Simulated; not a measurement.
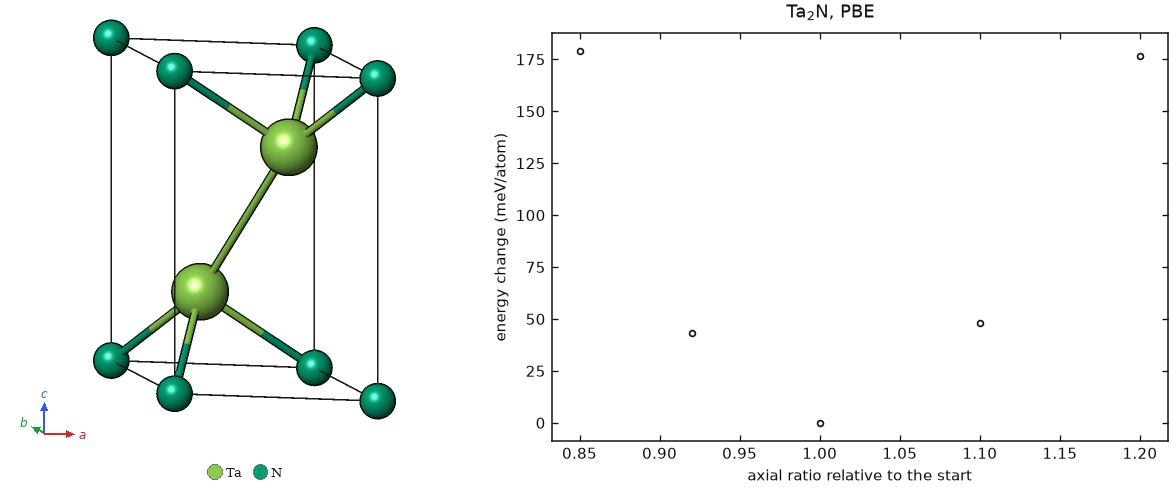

Method: deformation of a crystal at fixed volume, lengths along the axis scaled against those across it, fractional coordinates fixed, by plane-wave density functional theory with PAW datasets, free energies less that of the undisturbed cell; scalar-relativistic. Level: PBE, no spin polarisation.

wave cutoff 420 eV; k mesh 18×18×12; occupations Gaussian; smearing width 0.15 eV; k shift (0, 0, 0) (mesh steps); start relaxed; path axial; axis direction (0, 0, 1) (Cartesian unit vector).

Starting cell:
```
CELL_PARAMETERS angstrom
3.10114 0.00000 0.00000
-1.55057 2.68567 0.00000
0.00000 0.00000 4.88189
ATOMIC_POSITIONS crystal
Ta 0.66667 0.33333 0.74491
Ta 0.33333 0.66667 0.25509
N 0.00000 0.00000 0.00000
```

**Figure.** Energy change against relative axial ratio for Ta₂N, space group P-3m1 (No. 164). The cell is drawn beside the plot.

The energy change is 179 meV/atom at relative axial ratio 0.85 and 176 meV/atom at 1.20; the lowest computed point is at relative axial ratio 1.00 (0 meV/atom), and no other minimum shows.

Caveats: no spin polarisation, a magnetic state may lie lower; the atomic fractions, and in a volume scan the shape, are frozen while scaling, which makes layered, chain and framework solids too stiff.

Timing: 5 of the runs behind this (PBE single point; inputs of 3 atoms) took 18 to 27 s of wall time each (median 20 s), on one thread of Intel Xeon Platinum 8259CL (Skylake/Cascade Lake). Launch command: `dft run input.yaml --threads 1 --pin off --max-ram 2560MiB --backend cpu --events-out ev --progress --plain --runs-dir out`. The hosts were shared, so the times are rough. The program was a development build.
